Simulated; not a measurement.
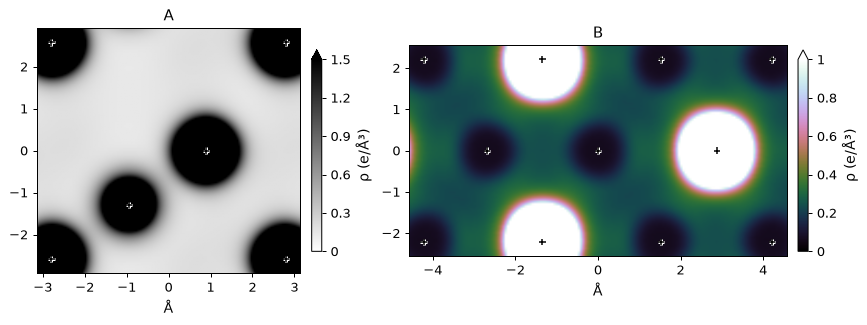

The valence electron density of 2 systems, each on a plane through atoms (crosses mark nuclei in the plane).

The calculation used an electronic-structure code, DFT PBEsol, scalar-relativistic, plane waves, PAW.

System 1: Al$_{2}$Ru, the (11̄0) plane of the conventional cell. Space group I4/mmm; a cell that goes back to a database of computed crystals (as listed there, or changed since), not necessarily the ambient phase; computed without spin polarisation.

```
Al Ru
1.0
     3.12084    0.00000    0.00000
     0.00000    3.12084    0.00000
     0.00000    0.00000    8.44361
Al Ru
4 2
Cartesian
  0.0000 0.0000 5.5660
  1.5604 1.5604 1.3442
  0.0000 0.0000 2.8776
  1.5604 1.5604 7.0994
  0.0000 0.0000 0.0000
  1.5604 1.5604 4.2218
```

System 2: Zr$_{3}$O, the (010) plane of the conventional cell. Space group P6₃22.

```
Zr O
1.0
     5.58339    0.00000    0.00000
    -2.79170    4.83536    0.00000
     0.00000    0.00000    5.15593
Zr O
6 2
Direct
  0.33939 0.00000 0.00000
  0.33939 0.33939 0.50000
  0.00000 0.33939 0.00000
  0.66061 0.00000 0.50000
  0.66061 0.66061 0.00000
  0.00000 0.66061 0.50000
  0.33333 0.66667 0.25000
  0.66667 0.33333 0.75000
```

Which map belongs to which system?

Answer. Panel A is system 2, Zr$_{3}$O: the plane holds Zr and O. Zr–O (2.25 Å): ρ at the midpoint is about 0.44 e/Å³. Panel B is system 1, Al$_{2}$Ru: the plane holds Al and Ru. Al–Ru (2.58 Å): ρ is about 0.37 e/Å³ halfway.

Cost: of two timed runs behind this (PBEsol single point; inputs of 3 to 8 atoms), the shorter needed 21 s of wall time and the longer 41 s, on 1 to 2 threads of Arm Neoverse V2. Launch command of the longer: `dft run input.yaml --threads 2 --pin off --max-ram 5120MiB --backend cpu --events-out ev --progress --plain --runs-dir out`. The hosts were shared, so the times are rough. The program was a development build.
